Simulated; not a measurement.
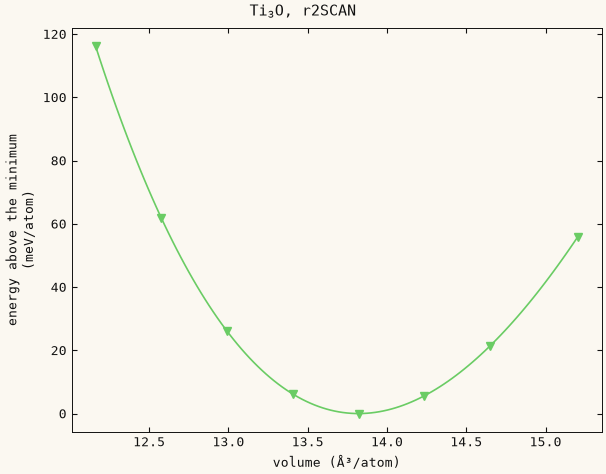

Plotted: energy above the minimum against volume for Ti₃O, space group P6_3/mcm (No. 193).

The given structure:
```
CELL_PARAMETERS angstrom
5.12857 0.00000 0.00000
-2.56428 4.44147 0.00000
0.00000 0.00000 4.85411
ATOMIC_POSITIONS crystal
Ti 0.00000 0.67171 0.75000
Ti 0.00000 0.32829 0.25000
Ti 0.67171 0.00000 0.75000
Ti 0.67171 0.67171 0.25000
Ti 0.32829 0.32829 0.75000
Ti 0.32829 0.00000 0.25000
O 0.00000 0.00000 0.50000
O 0.00000 0.00000 0.00000
```

How it was computed, with an electronic-structure code: third-order Birch-Murnaghan fit to density functional energies at scaled volumes of the given relaxed cell, shape and atoms relaxed at each volume (as far as symmetry leaves them free); energies count from the fitted minimum; plane waves with PAW datasets, Γ-centred k mesh. Level: r2SCAN, no spin polarisation.

```csv
setting,value
wave cutoff,500 eV
k mesh,12×12×8
occupations,Gaussian
smearing width,0.1 eV
```

From this curve and the settings, what does the calculation give for the pressure at the same points?

The pressure falls from 24.92 GPa at volume 12.163 Å³/atom to −11.92 GPa at 15.203 Å³/atom, and changes sign near 13.82 Å³/atom.

```
volume (Å³/atom)  pressure (GPa)
          12.163           24.92
          12.577           17.24
          12.992           10.61
          13.406            4.91
          13.821           -0.02
          14.236           -4.24
          14.650           -7.88
          15.203          -11.92
```

Limits of the calculation: no spin polarisation, a magnetic state may lie lower.

Wall-clock times with 8 atoms in the input, where recorded: r2SCAN fixed-volume relaxation (7 runs), 55 to 71 s each on 2 threads of Intel Xeon 6975P-C (Granite Rapids); r2SCAN cell relaxation, 3.9 min on 2 threads of Arm Neoverse V2. Launch command: `dft run input.yaml --threads 2 --pin off --max-ram 5120MiB --backend cpu --events-out ev --progress --plain --runs-dir out`. Each time covers all that its run computed. The hosts were shared, so the times are rough. The program was a development build.
